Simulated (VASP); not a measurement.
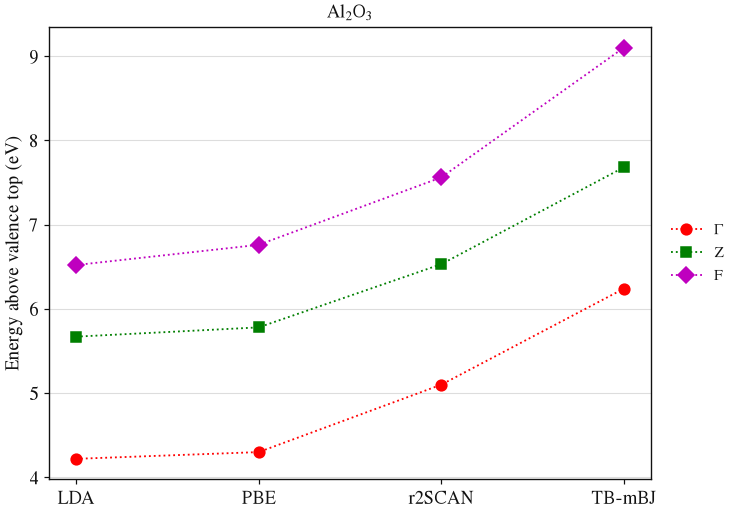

Lowest conduction level at each named k point, counted from the valence-band top at Γ, by several methods on one cell of Al₂O₃, space group R3m, 5 atoms in the primitive cell; a = 3.002 Å, c = 17.300 Å (hexagonal axes). All runs are without spin-orbit coupling and carry no moments. In reduced coordinates of the cell that was run, Z is (0.5, 0.5, 0.5) and F is (0.5, 0.5, 0). The cell is at 8 GPa in PBE.

| method | program | Γ (eV) | Z (eV) | F (eV) |
| --- | --- | --- | --- | --- |
| LDA | VASP | 4.22 | 5.67 | 6.52 |
| PBE | VASP | 4.30 | 5.78 | 6.76 |
| r2SCAN | VASP | 5.10 | 6.53 | 7.56 |
| TB-mBJ | VASP | 6.24 | 7.68 | 9.10 |

### What does G0W0@LDA give? It was run as: LDA, VASP PAW LDA potentials, release 64 (Al_GW, O_GW), 6×6×6 k mesh, 500 eV cutoff, Gaussian smearing of 0.01 eV (VASP), G0W0 with GW iterations 1, cutoff of the response function 200 eV, frequency points 50 and empty bands 289.

It starts from LDA, whose row gives 4.22 eV at Γ. G0W0@LDA gives 6.76 eV at Γ, 8.32 eV at Z and 9.28 eV at F, which is +2.54 eV from LDA at Γ.

### Does G0W0@LDA shift these levels rigidly from LDA?

The shifts are +2.54 eV at Γ, +2.65 eV at Z and +2.76 eV at F, and at points that aren't plotted +2.78 eV (L): over the named points that both runs hold, a spread of 0.24 eV on a mean of 2.68 eV, so one shift describes them only roughly. Over all 32 corrected points, named or not, the shifts from that run's own start go from +2.54 to +2.92 eV.

### How do the methods rank at Γ?

From low to high: LDA 4.22, PBE 4.30, r2SCAN 5.10, TB-mBJ 6.24, G0W0@LDA 6.76 eV.

Settings. LDA: VASP PAW LDA potentials, release 64 (Al, O), 10×10×10 k mesh, 520 eV cutoff, Gaussian smearing of 0.02 eV (VASP 6.6.1). PBE: VASP PAW PBE potentials, release 64 (Al, O), 10×10×10 k mesh, 520 eV cutoff, Fermi-Dirac smearing of 0.05 eV (VASP). r2SCAN: VASP PAW PBE potentials, release 64 (Al, O), 10×10×10 k mesh, 520 eV cutoff, Gaussian smearing of 0.02 eV (VASP 6.6.1). TB-mBJ: VASP PAW PBE potentials, release 64 (Al, O), 10×10×10 k mesh, 520 eV cutoff, Gaussian smearing of 0.02 eV (VASP 6.6.1).

These are five of the 6 methods that were run on this cell. The usual form of Al2O3 is corundum. LDA, GGA and most meta-GGA functionals understate gaps. r2SCAN and TB-mBJ: the PAW data sets were made with another functional. TB-mBJ: this is a model potential built to give gaps, with no total energy. G0W0@LDA: bands, screening cutoff and mesh are small and nothing is extrapolated, so the quasiparticle values aren't converged. In reduced coordinates of the cell that was run, L is (0.5, 0, 0). The GW values are at finite bands, cutoffs and mesh, short of the basis limit.

Run times: 5 timed runs behind this (inputs of 5 atoms) took 8 to 52 min of wall time each (median 19 min), on 1 to 4 MPI ranks of various Intel Xeon processors. Of these: PBE single point, 8 min on one MPI rank; r2SCAN band structure, 11 min on 2 MPI ranks; TB-mBJ band structure, 21 min on 2 MPI ranks. Launch command of the longest: `mpirun -np 4 vasp_std > vasp.out`. The times give a sense of scale, and aren't a controlled comparison. The hosts were shared, so the times are rough.
